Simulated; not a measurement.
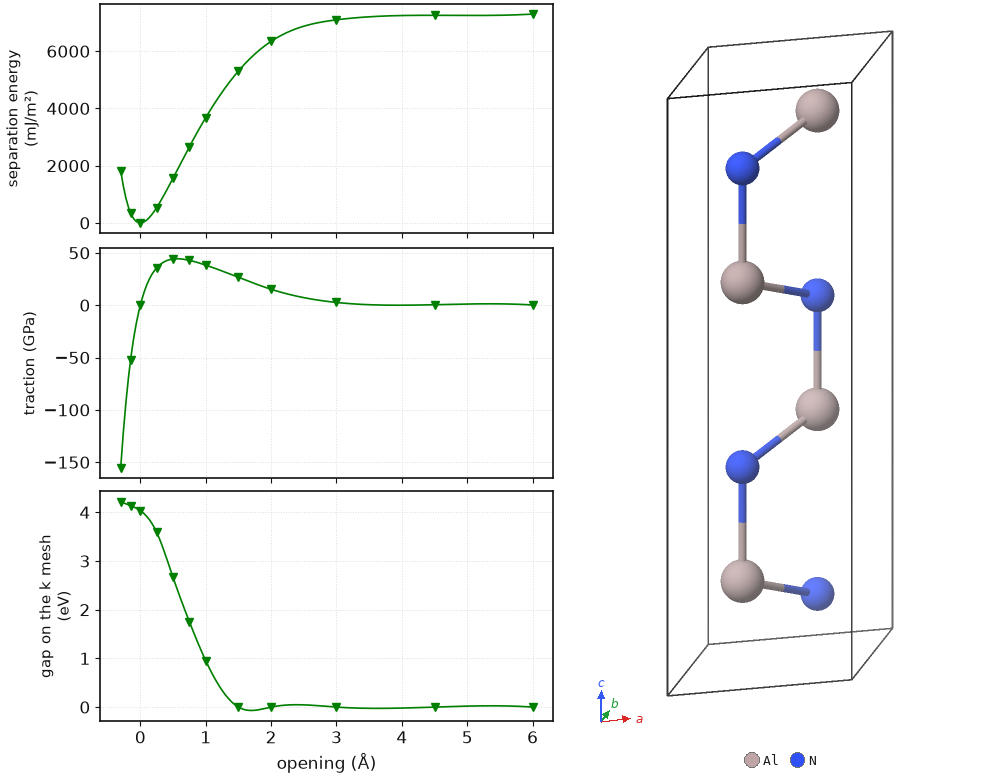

Plotted: separation energy, traction and gap on the k mesh against opening for AlN, space group P6_3mc (No. 186). The cell is drawn beside the plot.

The given structure:
```xyz
8
Lattice="-3.1302 0.0000 0.0000 -1.5651 -2.7109 0.0000 0.0000 0.0000 10.0360" Properties=species:S:1:pos:R:3 pbc="T T T"
Al   -1.5651   -0.9036    6.5697
Al   -1.5651   -0.9036    1.5517
Al   -3.1302   -1.8072    9.0787
Al   -3.1302   -1.8072    4.0607
N    -1.5651   -0.9036    8.4843
N    -1.5651   -0.9036    3.4663
N    -3.1302   -1.8072    0.9573
N    -3.1302   -1.8072    5.9753
```

How it was computed, with an electronic-structure code: rigid opening of a crystal across a plane by lengthening cell vector c along the normal, one cut a cell, unrelaxed, by plane-wave density functional theory with PAW datasets, free energies less that of the undisturbed cell; scalar-relativistic. Level: PBE, no spin polarisation.

```csv
setting,value
wave cutoff,420 eV
k mesh,8×8×3
occupations,Gaussian
smearing width,0.05 eV
k shift,"(0, 0, 0) (mesh steps)"
start,relaxed
height of the cut,0 (fraction of cell vector c)
```

> What work of separation does the curve reach?

The energy levels off at about 7300 mJ/m², the work of separating the two rigid halves, or 3650 mJ/m² for each new face on average.

> Is the given structure stable along this path?

Yes: the energy rises on both sides of the starting structure, which is therefore a minimum along this path.

Note: gap closes along the scan on a mesh chosen for the insulator; odd k mesh can miss points on the zone edge.

Cost: 12 of the runs behind this (PBE single point; inputs of 8 atoms) took 0.93 to 4.3 s of wall time each (median 1.3 s), on 2 threads of Intel Xeon Platinum 8581C (Emerald Rapids). Launch command: `dft run input.yaml --threads 2 --pin off --max-ram 5120MiB --backend cpu --events-out ev --progress --plain --runs-dir out`. The hosts were shared, and the program was a development build.
